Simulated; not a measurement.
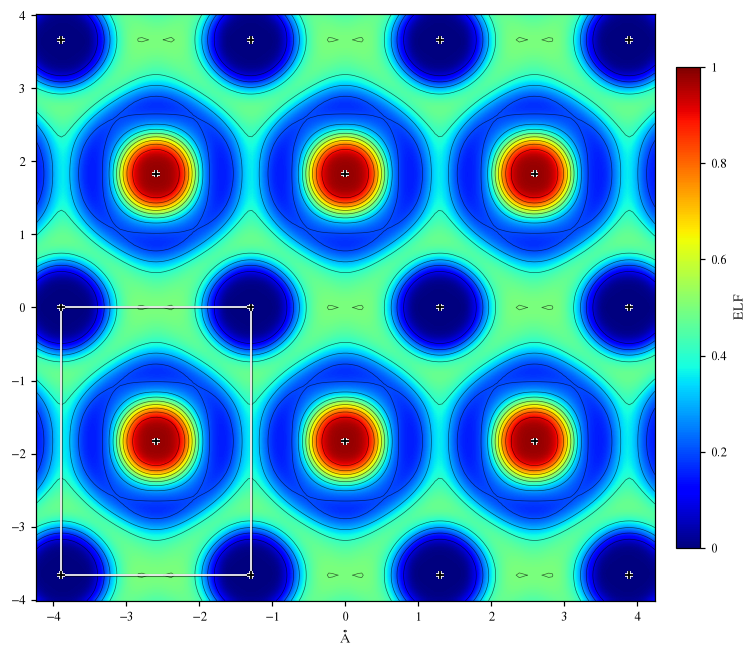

The ELF on a plane through atoms (crosses mark nuclei in the plane).

These are results of an electronic-structure code, DFT PBE, scalar-relativistic, plane waves, PAW, not measurements.

Candidates:
A. Cu, a = 3.63 Å, b = 3.63 Å, c = 3.63 Å, α = 90.00°, β = 90.00°, γ = 90.00°. Space group Fm-3m; computed without spin polarisation.
B. BeCo, a = 2.59 Å, b = 2.59 Å, c = 2.59 Å, α = 90.00°, β = 90.00°, γ = 90.00°. Space group Pm-3m; spin-polarised.
C. K$_{2}$Se, a = 7.74 Å, b = 7.74 Å, c = 7.74 Å, α = 90.00°, β = 90.00°, γ = 90.00°. Space group Fm-3m.

Which system is this?

Answer. Candidate B: BeCo on the (011) plane of the conventional cell, which holds Be and Co. Be–Co (2.25 Å): the ELF is about 0.30 at the midpoint; no localised pair shows between them.

Wall times: PBE single point (3 atoms), 23 s; PBE cell relaxation (2 runs), 14 to 54 s each. They ran on one thread of Arm Neoverse N1 or Arm Neoverse V1. Each time covers all that its run computed. The hosts were shared, and the program was a development build.
